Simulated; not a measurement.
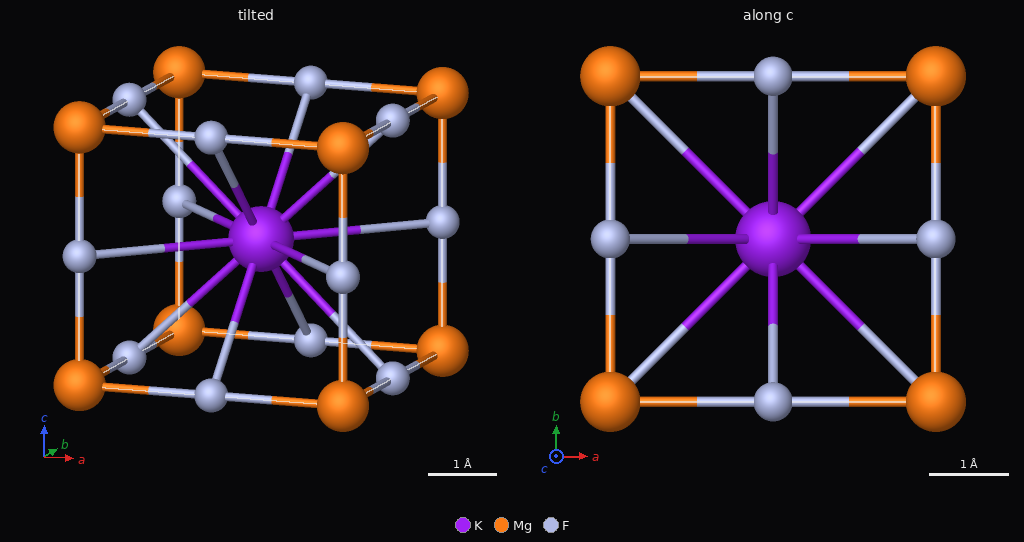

The figure gives a ball-and-stick picture of the atoms, viewed slightly off an axis and along the c axis. Lines trace the edges of the conventional unit cell.

KMgF3, space group P4/mmm (No. 123), a = 4.158 Å, b = 4.158 Å, c = 3.891 Å, α = 90.00°, β = 90.00°, γ = 90.00°. The model was built from a structure as deposited in the Crystallography Open Database. The cell was then strained or its atoms displaced on purpose. It was run through an electronic-structure code as a DFT input.

This one geometry was computed with an electronic-structure code (DFT, plane waves, PAW) at three levels of theory: r2SCAN, HSE06 and PBE. It was relaxed with r2SCAN and then strained.

Which level gives the highest pressure at this volume, and what does that say about its equilibrium volume?

Answer. Highest: PBE (-0.2 GPa), which points to the largest equilibrium volume. Lowest, with the smallest volume: r2SCAN (-3.9 GPa). Levels within 0.5 GPa of each other can't be told apart.

How does the band gap change with the level of theory?

Answer. PBE: a gap of 6.88 eV, indirect; r2SCAN: a gap of 7.79 eV, indirect; HSE06: a gap of 9.09 eV, indirect.

Collect the results in a table.

Answer.
| level | cutoff (eV) | k-mesh of the run's cell | gap (eV) | pressure (GPa) |
| --- | --- | --- | --- | --- |
| r2SCAN | 500 | 6×6×6 | 7.79 | -3.9 |
| HSE06 | 420 | 4×4×4 | 9.09 | -2.6 |
| PBE | 420 | 6×6×6 | 6.88 | -0.2 |

Gaps are taken on the k-mesh or band path of each run.

Wall time of the runs with 5 atoms in the input: PBE single point, 1.2 s; r2SCAN single point, 2.8 s; HSE06 single point, 15 s. They ran on 4 threads of Arm Neoverse V2. Launch command: `dft run input.yaml --threads 4 --pin off --max-ram 4608MiB --backend cpu --events-out ev --progress --plain --runs-dir out`. The times give a sense of scale, and aren't a controlled comparison. The hosts were shared with other jobs. The program was a development build.
